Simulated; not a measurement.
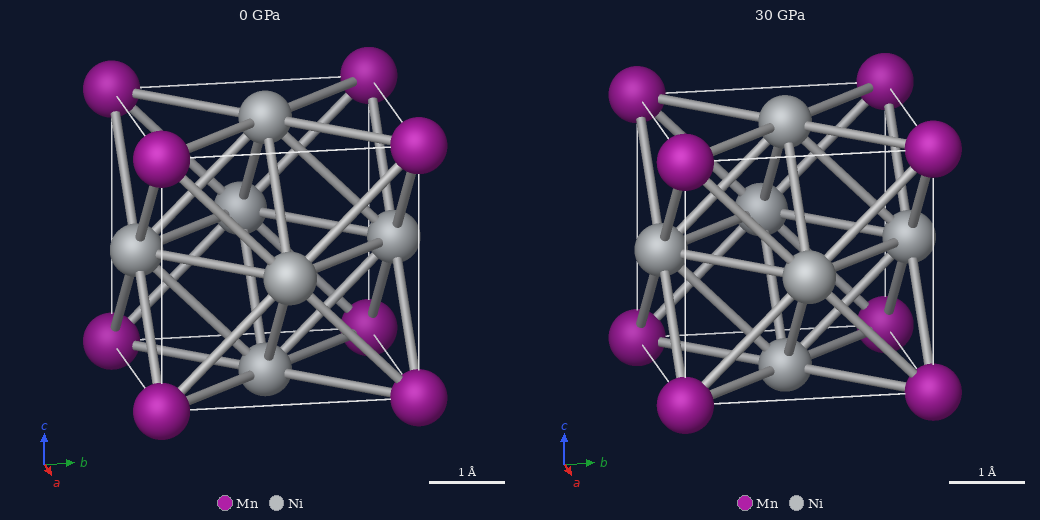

MnNi₃, Cu₃Au (L1₂) type, space group Pm-3m (No. 221), relaxed (cell and atoms) under a series of hydrostatic pressures; the conventional cell is drawn at the lowest and the highest, to one scale (sticks follow a distance rule). The start was a structure as deposited in the Crystallography Open Database.

Alike in all runs: unnamed code; functional PBEsol; potentials built-in PAW; cutoff 420 eV; k mesh 7 × 7 × 7 on the run's cell of 4 atoms; occupations fermi-dirac, width 0.05 eV; collinear spin, ferromagnetic start; no spin-orbit coupling.

| pressure (GPa) | volume (Å³/atom) | a (Å) | moment (μB/atom) |
| --- | --- | --- | --- |
| 0.0 | 10.749 | 3.503 | 1.13 |
| 2.0 | 10.648 | 3.492 | 1.12 |
| 5.0 | 10.507 | 3.477 | 1.10 |
| 10.0 | ? | ? | ? |
| 20.0 | 9.931 | 3.412 | 1.04 |
| 30.0 | 9.628 | 3.377 | 1.00 |

Question: What equation of state do the given rows imply, and what volume does it predict for the missing row?

Answer: The fit gives V0 = 10.75 Å³/atom, B0 = 209 GPa and B0′ = 4.8, which puts the volume at 10.0 GPa at 10.30 Å³/atom. The run gave volume 10.296 Å³/atom; a 3.453 Å; moment 1.08 μB/atom.

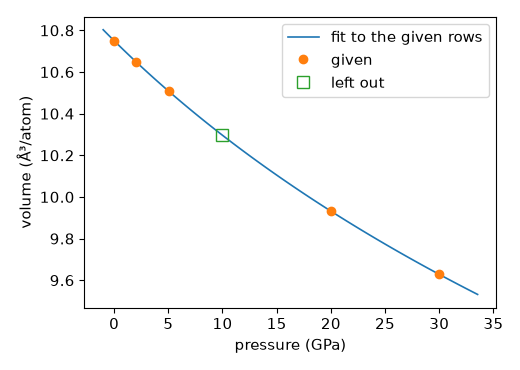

Volume against pressure, with the fit. The structure was kept in its own symmetry, so a change to another phase within this range wouldn't be seen.

Caveat: the plane-wave basis is chosen anew once the cell has moved, so the energies of steps on either side of that aren't comparable.

Time and hardware: 6 timed runs behind this (PBEsol cell relaxation; inputs of 4 atoms) needed 24 to 35 s of wall time each (median 30 s), on 2 threads of Arm Neoverse V2. Launch command: `dft run input.yaml --threads 2 --pin off --max-ram 5632MiB --backend cpu --events-out ev --progress --plain --runs-dir out`. The hosts were shared with other jobs. The program was a development build.
